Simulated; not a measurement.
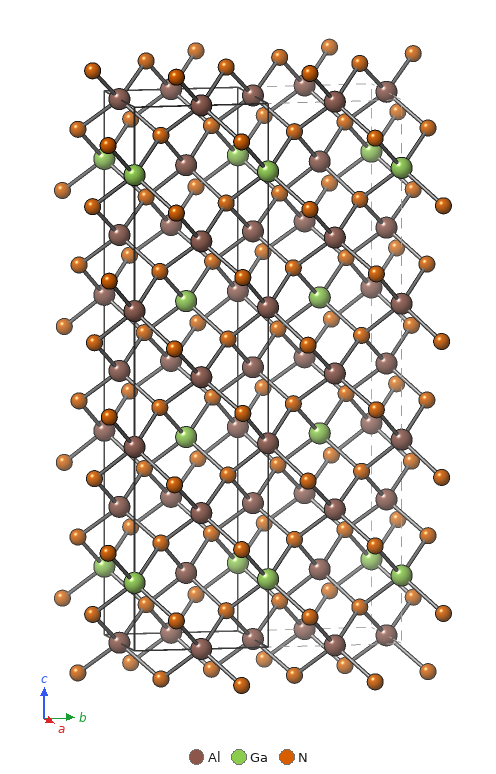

Shown here is a ball-and-stick view of the crystal, taken slightly off an axis. A 1×2×1 array of cells is drawn; the conventional unit cell has the solid edges. Some atoms of the next cells are drawn as well.

Cell dimensions are a = 4.401 Å, b = 4.401 Å, c = 17.605 Å, α = 90.00°, β = 90.00°, γ = 90.00°.

Bond cut-offs: Al–N up to 2.38 Å, Ga–N up to 2.45 Å (cut-off distances).

The composition is Al$_{3}$GaN$_{4}$.

Question: State the lattice type.

Answer: Body-centred tetragonal.

Question: What lies around Ga?

Answer: Four N in a tetrahedral arrangement at about 1.9 Å.

Question: How is N coordinated?

Answer: Each N has three Al and one Ga in a tetrahedral arrangement (about 1.9 Å to Al, 1.9 Å to Ga).

The initial geometry was a structure listed in the Materials Project. The cell was then strained or its atoms displaced on purpose. It went into a calculation with the program.

The r2SCAN single point behind this (16 atoms in its input) took 26 s on 2 threads of Arm Neoverse V2, with a peak memory of 0.82 GiB. The host was shared, and the program was a development build.
